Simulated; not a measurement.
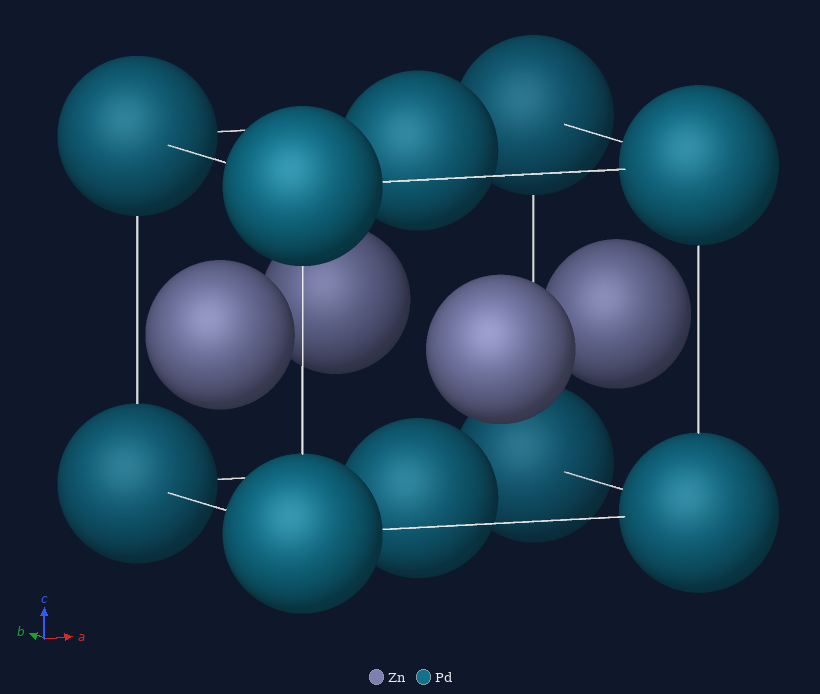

Spheres-only drawing of the structure, looking slightly off an axis. The simulation cell is outlined; an atom on or near a face, edge or corner is repeated at each equivalent position.

```
CELL_PARAMETERS angstrom
4.11147 0.00000 0.00000
0.00000 4.11147 0.00000
0.00000 0.00000 3.35536
ATOMIC_POSITIONS crystal
Zn 0.00000 0.50000 0.50000
Zn 0.50000 0.00000 0.50000
Pd 0.00000 0.00000 0.00000
Pd 0.50000 0.50000 0.00000
```

Results below were computed with DFT, PAW plane waves, PBE, spin-orbit; the settings were an energy cutoff of 420 eV, 7×7×8 k-mesh, Fermi-Dirac smearing of 0.1 eV, no moments seeded, so the run stays non-magnetic, spinor wavefunctions.

Q: What are the atomic charges by Bader's partition?

A: Zn +0.44 e; Pd -0.44 e.

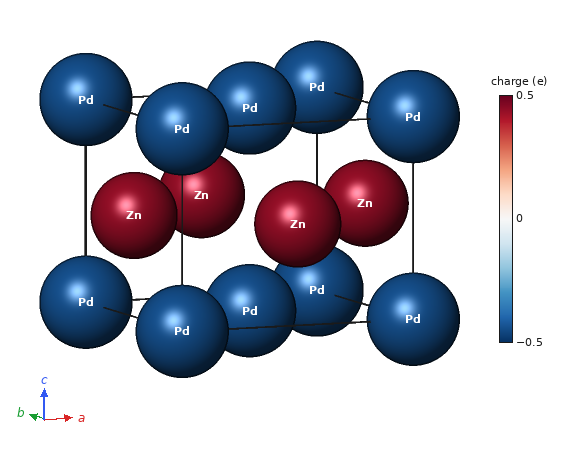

The atoms coloured by those charges.

The structure is a structure as deposited in the Crystallography Open Database, scaled to 100.8 % of the listed volume; no relaxation was done. It went into a calculation with the program.

Run time: the run behind this (4 atoms in its input) took 28 s of wall time on 2 threads (processor not recorded). The program was a development build.
